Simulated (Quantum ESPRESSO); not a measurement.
Electronic-structure run, with input and output: GaCuSe2 (part 3 of 3)

GaCuSe2 (I-42d, 8 atoms in the cell); Kohn-Sham DFT of a periodic cell, PBEsol, GBRV 1.5 PBEsol, no spin polarisation (Quantum ESPRESSO 7.5); cutoff 761.92 eV, 7×7×7 k-mesh, fermi-dirac of 0.05 eV. The structure derives from an entry of the Crystallography Open Database.

Geometry of the input (Å; fractional positions):
```
-2.8096  2.8096  5.5130
2.8096  -2.8096  5.5130
2.8096  2.8096  -5.5130
Se 0.1256  0.6250  0.0006
Se 0.8750  0.8744  0.4994
Se 0.6244  0.1250  0.9994
Se 0.3750  0.3756  0.5006
Ga 0.2500  0.7500  0.5000
Ga 0.5000  0.5000  0.0000
Cu 0.7500  0.2500  0.5000
Cu 0.0000  0.0000  0.0000
```

### Log, continued
```
  -103.7897-103.7897 -87.1635 -87.1635 -87.1635 -87.1635 -87.1587 -87.1587
   -61.3721 -61.3720 -61.3538 -61.3538 -61.3537 -61.3537  -7.9476  -7.9451
    -7.9160  -7.8299  -7.7590  -7.7559  -7.7121  -7.7064  -7.6978  -7.6899
    -6.6896  -5.7705  -5.5061  -5.4991   0.1979   0.9256   2.4455   3.1991
     3.2761   3.3720   3.6681   3.8814   4.0311   4.1968   4.3466   4.3982
     5.4833   5.6055   5.6730   5.6959   5.9005   6.0556   6.1813   6.4247
     7.0057   7.1481   9.1549   9.6212  10.0810  10.1961  10.7326  11.2152
    11.8854  12.3611  12.9575  13.0111  14.5602  15.0942  15.3332  15.6289

          k =-0.0000 0.4305-0.1097 (  8312 PWs)   bands (ev):

  -103.7897-103.7897 -87.1635 -87.1635 -87.1635 -87.1635 -87.1587 -87.1587
   -61.3721 -61.3720 -61.3538 -61.3538 -61.3538 -61.3537  -7.9593  -7.9434
    -7.9111  -7.8342  -7.7681  -7.7542  -7.7090  -7.7069  -7.6959  -7.6920
    -6.3876  -6.0035  -5.6781  -5.4375   0.3208   1.1015   2.5627   2.7446
     2.9246   3.3434   3.5825   3.8298   4.1438   4.1672   4.3296   4.5258
     5.5973   5.6098   5.6643   5.7727   5.8882   6.0100   6.1942   6.3529
     6.5758   7.0999   9.6333  10.0618  10.3479  11.2474  12.0869  12.1289
    12.2924  12.6852  12.9178  13.2007  13.3325  14.0828  14.2188  14.8943

          k =-0.6458-0.2153-0.1097 (  8320 PWs)   bands (ev):

  -103.7897-103.7897 -87.1635 -87.1635 -87.1635 -87.1635 -87.1587 -87.1587
   -61.3721 -61.3720 -61.3538 -61.3538 -61.3537 -61.3537  -7.9548  -7.9467
    -7.9034  -7.8460  -7.7625  -7.7558  -7.7101  -7.7069  -7.6959  -7.6913
    -6.4440  -5.9146  -5.6577  -5.4944   0.3600   0.8996   2.3726   2.8266
     3.1254   3.6361   3.7484   3.9168   4.0224   4.1915   4.3416   4.4280
     5.5563   5.6107   5.6667   5.7390   5.9039   6.0209   6.2870   6.4491
     6.6813   7.1472   9.2633   9.6905  10.1699  10.6322  11.1456  11.6082
    12.3631  12.7038  13.0060  13.2871  13.5057  14.5121  14.7381  14.9251

          k = 0.0000 0.3229-0.0548 (  8323 PWs)   bands (ev):

  -103.7897-103.7897 -87.1635 -87.1635 -87.1635 -87.1635 -87.1587 -87.1587
   -61.3721 -61.3720 -61.3538 -61.3538 -61.3538 -61.3537  -7.9594  -7.9410
    -7.9201  -7.8179  -7.7710  -7.7552  -7.7085  -7.7057  -7.6977  -7.6918
    -6.5722  -5.8229  -5.6533  -5.4118   0.1968   1.1320   2.4503   2.8869
     3.0358   3.2908   3.3689   3.6640   4.1059   4.2830   4.3669   4.6000
     5.5922   5.6269   5.6894   5.7624   5.8238   5.9982   6.1526   6.5445
     6.6256   7.0384   9.6500  10.1617  10.4454  11.4198  11.6093  12.0984
    12.6373  13.0308  13.2272  13.4641  13.7249  14.0103  14.2474  14.5427

          k = 0.1076 0.4305-0.0548 (  8317 PWs)   bands (ev):

  -103.7897-103.7897 -87.1635 -87.1635 -87.1635 -87.1635 -87.1587 -87.1587
   -61.3721 -61.3720 -61.3538 -61.3538 -61.3538 -61.3537  -7.9604  -7.9456
    -7.9038  -7.8429  -7.7670  -7.7563  -7.7078  -7.7064  -7.6957  -7.6927
    -6.3143  -5.9834  -5.7448  -5.4630   0.3532   0.9419   2.3823   2.6127
     2.9363   3.6372   3.7277   3.8608   4.0879   4.2763   4.3629   4.4633
     5.5818   5.6062   5.6542   5.7864   5.9397   6.0184   6.2190   6.4536
     6.7372   7.0271   9.5000   9.8153  10.4039  11.2817  11.7547  12.0594
    12.4464  12.5868  13.0085  13.4238  13.7047  13.9352  14.1992  14.4791

          k =-0.5381-0.2153-0.0548 (  8309 PWs)   bands (ev):

  -103.7897-103.7897 -87.1635 -87.1635 -87.1635 -87.1635 -87.1587 -87.1587
   -61.3721 -61.3721 -61.3538 -61.3538 -61.3537 -61.3537  -7.9555  -7.9532
    -7.8862  -7.8631  -7.7625  -7.7602  -7.7076  -7.7063  -7.6950  -7.6930
    -6.2321  -6.0104  -5.6458  -5.6260   0.4769   0.7040   2.2257   2.3928
     3.4293   3.5625   3.9637   3.9892   4.0376   4.2565   4.3689   4.3949
     5.5908   5.6084   5.6776   5.7054   5.9862   6.0984   6.5140   6.5450
     6.8053   6.8831   9.1140   9.5276  10.6513  10.7957  11.4495  11.5374
    12.5081  12.6532  13.1418  13.5593  13.6413  13.8474  14.1840  14.2204

          k =-0.0000 0.2153-0.0000 (  8309 PWs)   bands (ev):

  -103.7897-103.7897 -87.1635 -87.1635 -87.1635 -87.1635 -87.1587 -87.1587
   -61.3721 -61.3720 -61.3538 -61.3538 -61.3538 -61.3537  -7.9530  -7.9388
    -7.9311  -7.7923  -7.7729  -7.7570  -7.7088  -7.7049  -7.6999  -7.6910
    -6.8305  -5.5959  -5.5597  -5.3972  -0.0046   1.1601   2.4109   2.8965
     2.9665   3.3525   3.4510   3.8904   4.0077   4.2054   4.3746   4.5849
     5.5523   5.6028   5.6516   5.7329   5.7642   6.1174   6.1274   6.4612
     6.9489   7.1847   9.3277  10.3273  10.4777  10.7480  11.5148  11.5190
    12.5806  12.8293  13.0691  13.1715  13.3760  13.9265  15.3998  15.6063

          k = 0.1076 0.3229-0.0000 (  8314 PWs)   bands (ev):

  -103.7897-103.7897 -87.1635 -87.1635 -87.1635 -87.1635 -87.1587 -87.1587
   -61.3721 -61.3720 -61.3538 -61.3538 -61.3538 -61.3537  -7.9597  -7.9438
    -7.9160  -7.8219  -7.7706  -7.7579  -7.7073  -7.7048  -7.6981  -7.6923
    -6.5368  -5.7903  -5.6934  -5.4296   0.1805   0.9804   2.3803   2.6901
     2.9095   3.4912   3.7011   3.7672   4.0772   4.3233   4.3820   4.5648
     5.5827   5.6180   5.6799   5.8006   5.9139   5.9518   6.1992   6.5369
     6.7774   6.9925   9.5745   9.9574  10.6699  11.2624  11.4073  12.2193
    12.5003  12.9077  12.9782  13.6420  13.8869  14.1084  14.5062  14.5543

          k = 0.2153 0.4305-0.0000 (  8311 PWs)   bands (ev):

  -103.7897-103.7897 -87.1635 -87.1635 -87.1635 -87.1635 -87.1587 -87.1587
   -61.3721 -61.3720 -61.3538 -61.3538 -61.3538 -61.3537  -7.9595  -7.9525
    -7.8897  -7.8561  -7.7666  -7.7620  -7.7054  -7.7047  -7.6960  -7.6941
    -6.1999  -5.9805  -5.7291  -5.5730   0.3642   0.6485   2.1747   2.3061
     3.0895   3.7145   4.0251   4.0542   4.1606   4.3281   4.3825   4.4170
     5.6062   5.6113   5.6441   5.7708   6.0242   6.1855   6.4835   6.6226
     6.8480   6.9338   9.1939   9.2243  11.0857  11.3678  11.5017  11.7602
    12.4149  12.6807  13.0236  13.1696  13.3217  13.6067  14.5949  14.8241

          k =-0.0000-0.0000 0.2194 (  8313 PWs)   bands (ev):

  -103.7897-103.7897 -87.1635 -87.1635 -87.1635 -87.1635 -87.1587 -87.1587
   -61.3721 -61.3720 -61.3538 -61.3538 -61.3537 -61.3537  -7.9422  -7.9422
    -7.9208  -7.8285  -7.7540  -7.7540  -7.7138  -7.7074  -7.6979  -7.6892
    -6.7902  -5.7842  -5.4352  -5.4352   0.1294   0.8724   2.5410   3.4292
     3.4747   3.4923   3.4923   3.9487   4.0482   4.0482   4.3457   4.3457
     5.3687   5.5342   5.6540   5.7193   6.0691   6.1288   6.1288   6.5816
     6.9593   6.9593   9.3349   9.5233   9.9831  10.1202  10.1202  10.6125
    11.3208  11.8361  13.0249  13.0249  15.7697  15.7697  15.7932  16.0084

          k =-0.0000-0.1076 0.2742 (  8305 PWs)   bands (ev):

  -103.7897-103.7897 -87.1635 -87.1635 -87.1635 -87.1635 -87.1587 -87.1587
   -61.3721 -61.3720 -61.3538 -61.3538 -61.3537 -61.3537  -7.9472  -7.9429
    -7.9088  -7.8476  -7.7554  -7.7525  -7.7131  -7.7088  -7.6957  -7.6900
    -6.6049  -5.9396  -5.5161  -5.4385   0.2986   0.8021   2.6065   3.2635
     3.3125   3.6949   3.7278   3.8162   4.0108   4.1334   4.3189   4.3384
     5.4298   5.5533   5.6238   5.7027   6.0120   6.1260   6.2720   6.4366
     6.6949   6.9952   9.4523   9.5305   9.8285  10.0640  10.3374  10.8092
    11.4653  11.8185  13.2941  13.3784  14.3749  15.3943  15.6653  16.0240

          k =-0.0000 0.5381-0.0548 (  8306 PWs)   bands (ev):

  -103.7897-103.7897 -87.1635 -87.1635 -87.1635 -87.1635 -87.1587 -87.1587
   -61.3721 -61.3720 -61.3538 -61.3538 -61.3537 -61.3537  -7.9561  -7.9425
    -7.9000  -7.8556  -7.7607  -7.7522  -7.7108  -7.7088  -7.6942  -7.6916
    -6.3554  -6.0543  -5.6989  -5.4276   0.4429   0.8820   2.6372   2.9047
     3.0289   3.6295   3.7300   3.8498   4.0659   4.2048   4.3115   4.3673
     5.5197   5.6023   5.6506   5.7339   5.9020   6.0324   6.2281   6.3882
     6.6299   7.0421   9.4764   9.7871   9.9281  10.5376  11.2499  11.4216
    11.9005  12.3125  13.0229  13.2113  13.5477  14.7037  15.5795  15.6294

          k =-0.6458-0.1076-0.0548 (  8311 PWs)   bands (ev):

  -103.7897-103.7897 -87.1635 -87.1635 -87.1635 -87.1635 -87.1587 -87.1587
   -61.3721 -61.3720 -61.3538 -61.3538 -61.3537 -61.3537  -7.9481  -7.9471
    -7.8942  -7.8647  -7.7549  -7.7539  -7.7118  -7.7097  -7.6939  -7.6911
    -6.4140  -6.0892  -5.5155  -5.5137   0.4643   0.7138   2.6126   2.9332
     3.5496   3.5819   3.8266   3.8967   3.9996   4.1467   4.2981   4.3220
     5.5171   5.5721   5.6163   5.6557   5.9995   6.1020   6.3843   6.4615
     6.7212   6.7466   9.4829   9.4979   9.8365  10.0493  10.6780  10.8701
    11.7500  11.8892  13.4565  13.6006  13.8725  14.5320  15.8011  15.9048

          k = 0.0000 0.4305-0.0000 (  8335 PWs)   bands (ev):

  -103.7897-103.7897 -87.1635 -87.1635 -87.1635 -87.1635 -87.1587 -87.1587
   -61.3721 -61.3720 -61.3538 -61.3538 -61.3538 -61.3537  -7.9613  -7.9411
    -7.9083  -7.8408  -7.7666  -7.7533  -7.7090  -7.7073  -7.6953  -7.6924
    -6.3386  -5.9797  -5.7911  -5.4094   0.3792   1.0489   2.6156   2.8086
     2.8666   3.4069   3.5523   3.6621   4.1342   4.3343   4.3450   4.4773
     5.5831   5.6199   5.6741   5.8399   5.8462   5.8934   6.1128   6.3873
     6.8150   7.0363   9.5592  10.0168  10.1143  11.1868  12.1259  12.2628
    12.4039  12.7258  13.1493  13.2676  13.4700  13.8030  14.5477  14.5797

          k = 0.1076 0.5381-0.0000 (  8302 PWs)   bands (ev):

  -103.7897-103.7897 -87.1635 -87.1635 -87.1635 -87.1635 -87.1587 -87.1587
   -61.3721 -61.3721 -61.3538 -61.3538 -61.3537 -61.3537  -7.9559  -7.9467
    -7.8898  -7.8647  -7.7604  -7.7548  -7.7093  -7.7087  -7.6935  -7.6927
    -6.2193  -6.1406  -5.6896  -5.4900   0.5212   0.7797   2.5260   2.5728
     3.2734   3.7392   3.8327   3.8760   4.0017   4.2250   4.3244   4.3368
     5.5736   5.6029   5.6291   5.7189   5.9540   6.0090   6.3607   6.4589
     6.7402   6.8396   9.5219   9.6760  10.0647  10.5845  11.1382  11.3394
    12.2334  12.4112  13.2168  13.4209  13.6967  14.0723  14.6190  14.9582

          k =-0.0000-0.0000 0.3291 (  8272 PWs)   bands (ev):

  -103.7897-103.7897 -87.1635 -87.1635 -87.1635 -87.1635 -87.1587 -87.1587
   -61.3721 -61.3720 -61.3538 -61.3538 -61.3537 -61.3537  -7.9433  -7.9433
    -7.8983  -7.8670  -7.7511  -7.7511  -7.7135  -7.7111  -7.6936  -7.6906
    -6.4923  -6.1389  -5.4439  -5.4439   0.3856   0.6269   2.8113   3.2567
     3.6652   3.6652   3.7728   3.8533   4.0526   4.0526   4.3075   4.3075
     5.3820   5.4309   5.6219   5.6825   6.2200   6.2945   6.2945   6.3858
     6.6907   6.6907   9.4391   9.4430   9.5239   9.5239  10.2511  10.5611
    11.2520  11.3606  13.9124  13.9124  14.9996  14.9996  15.0591  15.2380

          k =-0.0000 0.6458-0.0000 (  8310 PWs)   bands (ev):

  -103.7897-103.7897 -87.1635 -87.1635 -87.1635 -87.1635 -87.1587 -87.1587
   -61.3721 -61.3721 -61.3538 -61.3538 -61.3537 -61.3537  -7.9482  -7.9432
    -7.8870  -7.8769  -7.7536  -7.7509  -7.7119  -7.7116  -7.6922  -7.6920
    -6.2955  -6.2769  -5.5263  -5.4393   0.5090   0.6107   2.8859   2.9325
     3.4804   3.7661   3.8471   3.8591   3.9924   4.1444   4.2871   4.2912
     5.4327   5.5243   5.6225   5.6474   6.0848   6.2427   6.2819   6.5285
     6.5483   6.7249   9.3467   9.5841   9.6226   9.7785  10.6830  10.6857
    11.4402  11.5366  13.6304  13.8420  14.1732  14.5745  15.5976  15.7901

     the Fermi energy is     7.6839 ev

!    total energy              =   -1810.49365312 Ry
     estimated scf accuracy    <          3.5E-10 Ry
     smearing contrib. (-TS)   =      -0.00004415 Ry
     internal energy E=F+TS    =   -1810.49360897 Ry

     The total energy is F=E-TS. E is the sum of the following terms:
     one-electron contribution =   -1591.33715526 Ry
     hartree contribution      =     830.82753369 Ry
     xc contribution           =    -290.61038688 Ry
     ewald contribution        =    -759.37360052 Ry

     convergence has been achieved in  13 iterations

     Forces acting on atoms (cartesian axes, Ry/au):

     atom    1 type  1   force =    -0.00000000   -0.01692105    0.00000000
     atom    2 type  1   force =     0.01692105   -0.00000000   -0.00000000
     atom    3 type  1   force =     0.00000000    0.01692105    0.00000000
     atom    4 type  1   force =    -0.01692105   -0.00000000   -0.00000000
     atom    5 type  2   force =     0.00000000    0.00000000    0.00000000
     atom    6 type  2   force =    -0.00000000   -0.00000000    0.00000000
     atom    7 type  3   force =    -0.00000000    0.00000000   -0.00000000
     atom    8 type  3   force =     0.00000000   -0.00000000    0.00000000

     Total force =     0.033842     Total SCF correction =     0.000010

     Computing stress (Cartesian axis) and pressure

          total   stress  (Ry/bohr**3)                   (kbar)     P=       -6.73
  -0.00005122   0.00000000   0.00000000           -7.54        0.00        0.00
   0.00000000  -0.00005122   0.00000000            0.00       -7.54        0.00
   0.00000000  -0.00000000  -0.00003474            0.00       -0.00       -5.11

=------------------------------------------------------------------------------=
   JOB DONE.
=------------------------------------------------------------------------------=
```

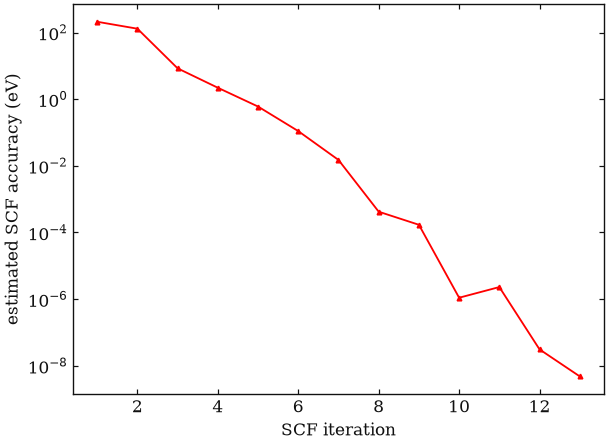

Fig. 1: Convergence of the self-consistent field: estimated SCF accuracy against the iteration. The field takes 13 iterations in all.

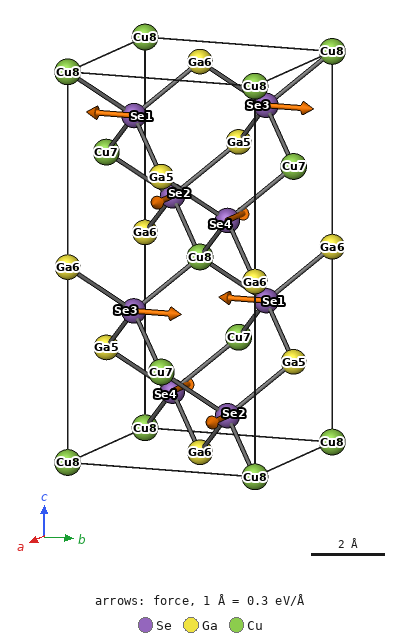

Fig. 2: Forces on the atoms as orange arrows (ball-and-stick view of the cell 2 times as large as that of the calculation, set on its symmetry axes, seen slightly off an axis; atoms are numbered from 1 in the order of the input). The largest act on all 4 Se atoms (0.44 eV/Å). The geometry is not a stationary point of this energy.

### Key numbers

- outcome: converged
- space group (tolerance 0.01 Å): I-42d (122)
- electrons treated: 100
- free energy: −24633.0210 eV
- Fermi energy of the self-consistent step: 7.684 eV
- gap on the k-point mesh: 0.15 eV
- gap on the band path: 0.15 eV
- pressure: −0.67 GPa
- largest force (length of the vector): 0.435 eV/Å
- hardware: 2 threads of AMD EPYC (Zen 5), 64 GiB of memory available, shared host
- wall time: 14 min (CPU time 28 min)
- peak memory: 1.2 GiB

Further notes kept with the run: eigenvalues not converged.
